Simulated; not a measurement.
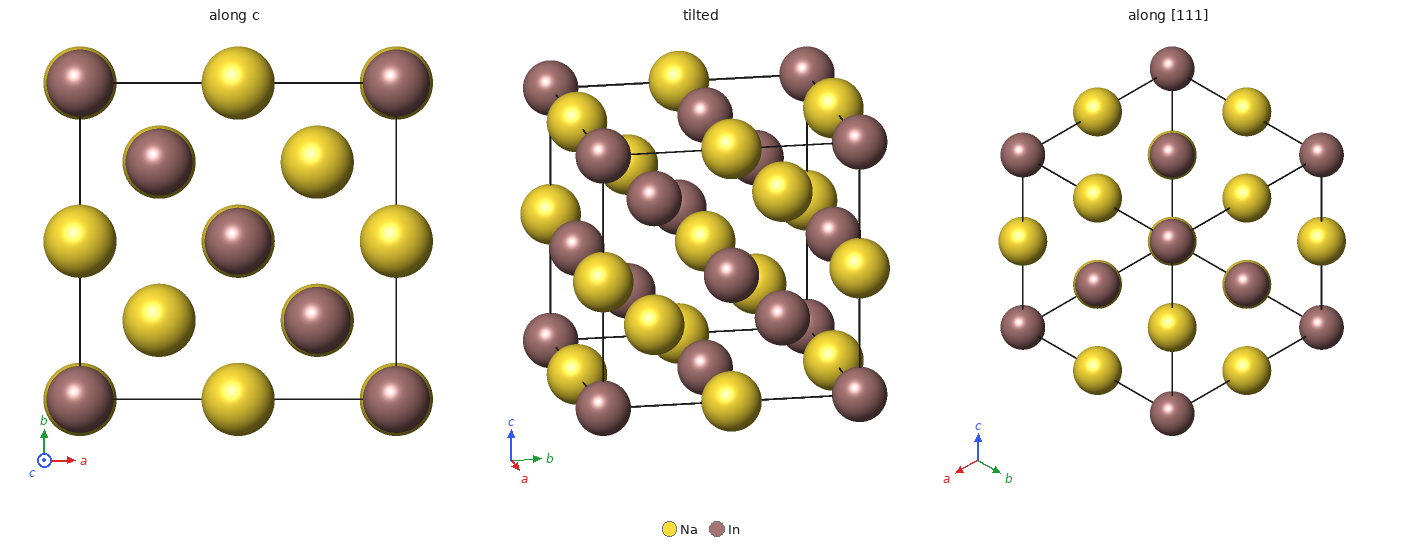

View along the c axis, slightly off an axis and along [111], drawn as a spheres-only model. The frame is the conventional unit cell; atoms at its boundary are shown with their periodic copies.

- The stoichiometry is NaIn.
- The atoms follow space group Fd-3m (No. 227); the Bravais lattice is face-centred cubic.
- It has 16 atoms to the cell (8 Na, 8 In).
- The neighbours of Na are four Na and four In in a cubic arrangement. Each In atom has four Na and four In in a cubic arrangement around it.

The model was built from a structure as deposited in the Crystallography Open Database. The atoms were relaxed in a fixed cell with DFT, PBE, plane-wave PAW, scalar-relativistic.

Run time: the run behind this (4 atoms in its input) took 11 s of wall time on one thread of Arm Neoverse N1, with a peak memory of 0.47 GiB. The host was shared, and the program was a development build.
